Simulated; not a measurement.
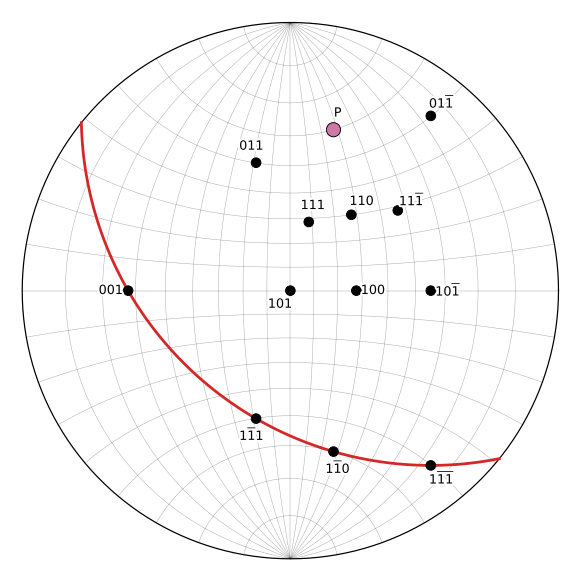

Crystal: GaP, coordinates from a relaxation at fixed volume with DFT PBE, scalar-relativistic, plane waves, PAW. Stereographic projection of plane normals (upper hemisphere) centred on (1 0 1). Geometry calculated from the standardised cell; symmetry tolerance 0.002 Å.

a = 3.715 Å, b = 3.715 Å, c = 6.141 Å, α = 90.00°, β = 90.00°, γ = 120.00°.

### Index the pole marked P.

P is (0 1 0), in four indices (0 1 −1 0), 63.7° from the centre.

### Which zone does the coloured great circle trace?

The zone [1 1 0]: its poles satisfy h + k = 0.

### What is the angle between the normals of (1 0 1) and (0 1 −1), and what are their d_hkl = 1/|g|?

79.8°; d = 2.850 Å and 2.850 Å.

Time and hardware: the PBE fixed-volume relaxation behind this (4 atoms in its input) took 18 s on one thread of Arm Neoverse V2. The host was shared with other jobs. The program was a development build.
